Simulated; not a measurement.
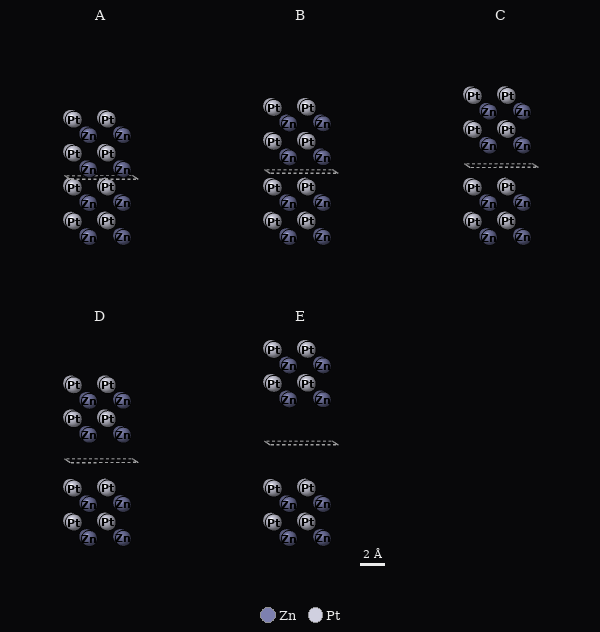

A scan of a crystal of ZnPt (P4/mmm) along one coordinate. A spheres-only model of the layers on both sides of the dashed plane, seen from the side, nearly along that plane.

Method: DFT PBE, scalar-relativistic, plane waves, PAW. (plane-wave cutoff 420 eV; k-point mesh 20 × 17 × 7; occupations gaussian; smearing width 0.15 eV; no spin polarisation). Energies (free energies at the smearing named) are counted from the relaxed crystal.

Which coordinate changes from frame to frame?

The crystal is pulled apart rigidly along the normal of the (1 0 0) plane of the conventional cell, at a cut between a plane of Pt below and one of Zn above, 1.44 Å apart. In the frames the opening is 0.00 Å (A), 1.00 Å (B), 2.00 Å (C), 3.00 Å (D), 6.00 Å (E). One cut stands in each cell, which starts 8.6 Å high; nothing is relaxed, and the dashed outline marks the cut. Their energies are 0.000 J/m², 1.953 J/m², 3.179 J/m², 3.544 J/m², 3.673 J/m².

Time and hardware: 6 of the runs behind this (PBE single point; inputs of 6 atoms) took 45 s to 2.8 min of wall time each (median 1.7 min), on 2 threads of Arm Neoverse V1. The hosts were shared, and the program was a development build.
